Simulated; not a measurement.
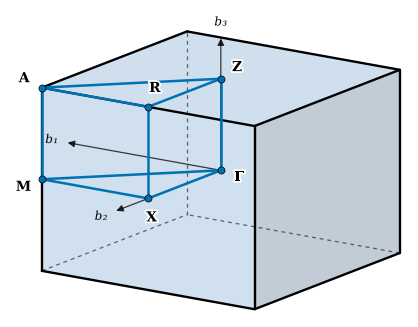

For NbIr, a calculation's input that goes back to an entry of the Crystallography Open Database (an earlier step may have relaxed or displaced it): the figure shows the first Brillouin zone with its special points and a band path. Geometry calculated from the standardised cell; symmetry tolerance 0.002 Å.

Labels and path follow the convention of Hinuma et al. (2017), as computed by seekpath; the arrows show the directions of the reciprocal primitive vectors b₁, b₂, b₃.

Q: What lattice type do the shape and the labels point to?

A: A primitive tetragonal lattice (tP; extended symbol tP1). The zone is a parallelepiped in its combinatorial type: 6 faces (6 with 4 edges), 12 edges, 8 vertices.

Q: In which order does the conventional band path visit the special points?

A: Γ–X–M–Γ–Z–R–A–Z | X–R | M–A

The run behind this (2 atoms in its input) needed 2.1 min (wall time) on one thread (processor not recorded). The program was a development build.
